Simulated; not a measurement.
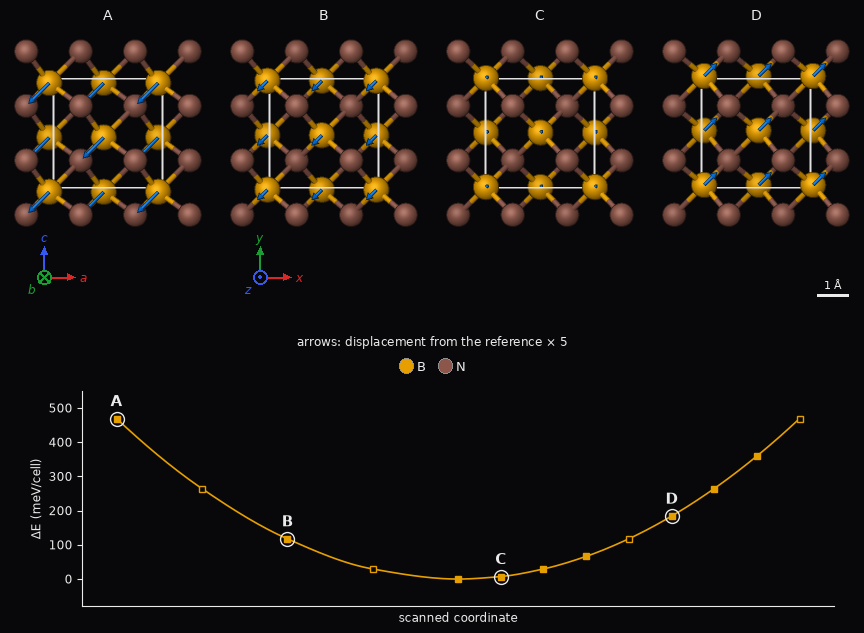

A scan of a crystal of BN (F-43m) along one coordinate. Hollow markers are points alike by symmetry, not computed again. A ball-and-stick model of the conventional cell (4 times the calculation's cell), seen along the b axis. Blue arrows: displacements from the reference. Lengths and directions refer to the drawn axes.

Computed with DFT PBE, scalar-relativistic, plane waves, PAW. Set-up: plane-wave cutoff 420 eV; k-point mesh 12 × 12 × 12; occupations gaussian; smearing width 0.05 eV; no spin polarisation. Energies (free energies at the smearing named) are counted from the cell as listed in its source, which wasn't relaxed.

Question: What is being scanned?

Answer: The whole B sublattice is shifted rigidly, along Cartesian [1 1 0], all else fixed. In the frames the displacement is −0.20 Å (A), −0.10 Å (B), 0.025 Å (C), 0.125 Å (D). The lowest computed point lies at the displacement 0.00 Å (0 meV/cell). The end points stand at 469 meV/cell (−0.20 Å) and 469 meV/cell (0.20 Å). A fit over the points gives a curvature at zero of about 24 eV/Å² per cell. The well is symmetric. At the highest point the shortest interatomic distance is 1.41 Å, against 1.57 Å in the reference. The distortion takes the space group from F-43m to Cm.

Time and hardware: 9 of the runs behind this (PBE single point; inputs of 2 atoms) took 0.98 to 14 s of wall time each (median 10 s), on one thread of Intel Xeon Platinum 8259CL (Skylake/Cascade Lake) or Intel Xeon at 2.5 GHz (Skylake/Cascade Lake). The hosts were shared, so the times are rough. The program was a development build.
